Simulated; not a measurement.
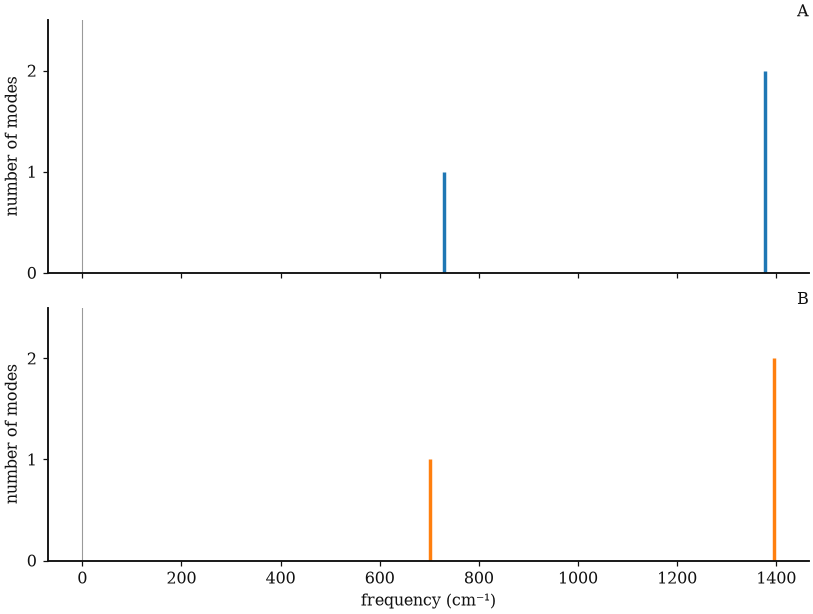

The figure compares two calculations of the zone-centre optical phonon frequencies (the three acoustic modes are left out). The first is for BN, space group R3m (No. 160).

The given structure:
```xyz
2
Lattice="2.4791 0.0016 -0.2233 -1.2309 2.1519 0.2233 -0.9828 -0.8688 2.9554" Properties=species:S:1:pos:R:3 pbc="T T T"
B     1.2430    2.1401   -0.0132
N     0.2533   -0.1632    2.8554
```

Calculation: harmonic phonon frequencies at the zone centre with atoms at rest in the given cell, without the long-range term of polar modes, the three translations left out, imaginary frequencies are negative; plane waves with PAW datasets, Γ-centred k mesh. Level: PBEsol, no spin polarisation.

- wave cutoff: 420 eV
- k mesh: 12×12×12
- occupations: fixed
- pressure: 8 GPa
- phonon method: linear response

In the second, the cell is expanded by 8.2 % in volume, to 8.41 Å³/atom, with shape and atoms relaxed (pressure 3 GPa against 8).

Which of A and B is the second calculation, and what did the change do?

A. The highest mode falls from 1396.3 to 1376.7 cm⁻¹ (−1.4 %) and the lowest optical mode rises from 701.4 to 730.3 cm⁻¹ (+4.1 %). The shift of the highest mode amounts to a Grüneisen parameter of 0.18.

For both, limits of the calculation: symmetry narrowed by fft grid.

Timing: of two timed runs behind this (PBEsol phonon), the shorter took 42 s of wall time and the longer 43 s, on one thread of Intel Xeon 6975P-C (Granite Rapids). Launch command: `dft run input.yaml --threads 1 --pin off --max-ram 3072MiB --backend cpu --events-out ev --progress --plain --runs-dir out`. The hosts were shared, so the times are rough. The program was a development build.
